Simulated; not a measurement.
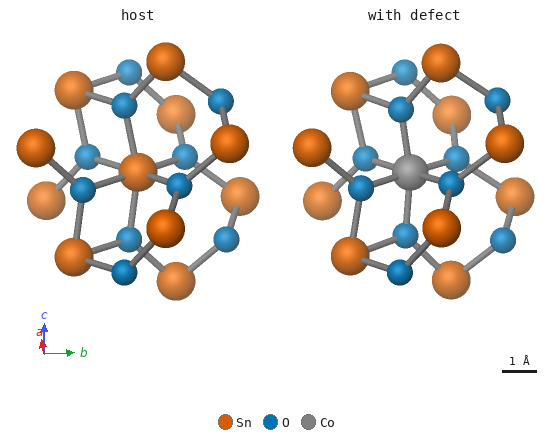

Left: perfect SnO2. Right: the same region with one point defect, after relaxing the atoms in a supercell of 48 sites. The picture is a ball-and-stick view of the atoms within 3.8 Å of one point, seen from a free direction.

Method: DFT PBE, scalar-relativistic, plane waves, PAW. Set-up: plane-wave cutoff 420 eV; k-point mesh 2 × 2 × 2; occupations gaussian; smearing width 0.01 eV; mesh shifted by (0.5, 0.5, 0.5); collinear spin. The cell is small and the k-mesh coarse, so the numbers are rough. The axes drawn are those of the host's conventional cell.

> Which defect is it?

A tin atom is replaced by cobalt.

The charge state of the cell is 0.

> How does the lattice respond?

In the host the Sn atom has 6 O at 2.06 to 2.14 Å; the Co atom ends with 6 O at 1.95 to 1.96 Å. Of the host's atoms, an oxygen atom moves furthest from its site, by 0.18 Å. The Co atom itself moves about 0.12 Å from where it was put, the exact value depending on how a shift of the host is counted. The cell's net moment is 1.00 μB.

Wall-clock times with 48 atoms in the input, where recorded: PBE single point, 9 s; PBE relaxation, 3.4 min. They ran on 4 threads of Intel Xeon 6975P-C (Granite Rapids). The times give a sense of scale, and aren't a controlled comparison. The machines were shared with other jobs. The program was a development build.
